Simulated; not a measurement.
AuC24 (slab)

```
C Au
1.0
     4.92996    0.00000    0.00000
    -2.46498    4.26947    0.00000
     0.00000    0.00000   25.73843
C Au
24 1
Direct
  0.00000 0.00000 0.33025
  0.00000 0.50000 0.33025
  0.50000 0.00000 0.33025
  0.50000 0.50000 0.33025
  0.16667 0.33333 0.33025
  0.16667 0.83333 0.33025
  0.66667 0.33333 0.33025
  0.66667 0.83333 0.33025
  0.99894 0.00061 0.46088
  0.99894 0.50061 0.46088
  0.49894 0.00061 0.46088
  0.49894 0.50061 0.46093
  0.33226 0.16725 0.46090
  0.33226 0.66729 0.46090
  0.83227 0.16728 0.46088
  0.83229 0.66729 0.46090
  0.99374 0.01075 0.59157
  0.99375 0.51073 0.59158
  0.49378 0.01075 0.59158
  0.49378 0.51077 0.59314
  0.15933 0.34354 0.59187
  0.16044 0.84410 0.59184
  0.66100 0.34354 0.59187
  0.66098 0.84518 0.59185
  0.49093 0.50661 0.70194
```

Computed without spin polarisation.

Computed with DFT PBE+D3(BJ), scalar-relativistic, plane waves, PAW.

**Predict the valence pseudo-density and electron localisation function between the atoms.**

Au–C (2.80 Å): ρ is about 0.21 e/Å³ halfway, with its minimum of 0.19 e/Å³ about 1.5 Å from Au; the ELF peaks at about 0.60 in the valence shell of C, 0.7 Å from its nucleus, and drops to about 0.15 between the two atoms.

**Does the calculation give a band gap?**

It has no gap at the Fermi level at this level of theory.

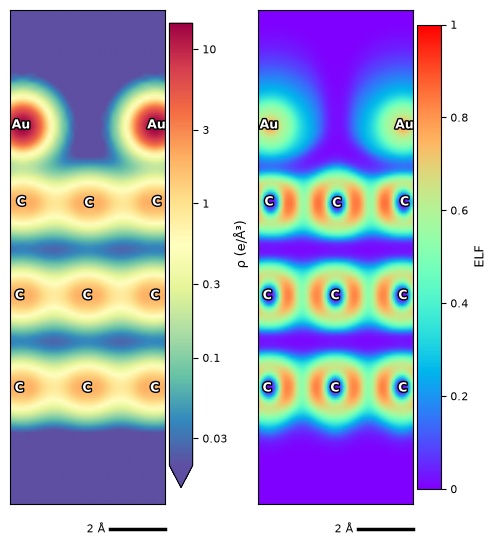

Computed valence pseudo-density and electron localisation function on the (100) plane of the calculation cell, a cut from vacuum to vacuum, in this order. Atoms just off the plane (C, 0.7 Å away) can leave unmarked features too.

The density is the valence pseudo-density of a PAW calculation; it isn't the true density close to the nuclei.

Cost: the PBE+D3(BJ) relaxation behind this (25 atoms in its input) took 5.2 min (wall time) on 4 threads of Arm Neoverse V2, with a peak memory of 1.6 GiB. The command was `dft run input.yaml --threads 4 --pin off --max-ram 10240MiB --backend cpu --events-out ev --progress --plain --runs-dir out`. The host was shared with other jobs. The program was a development build.
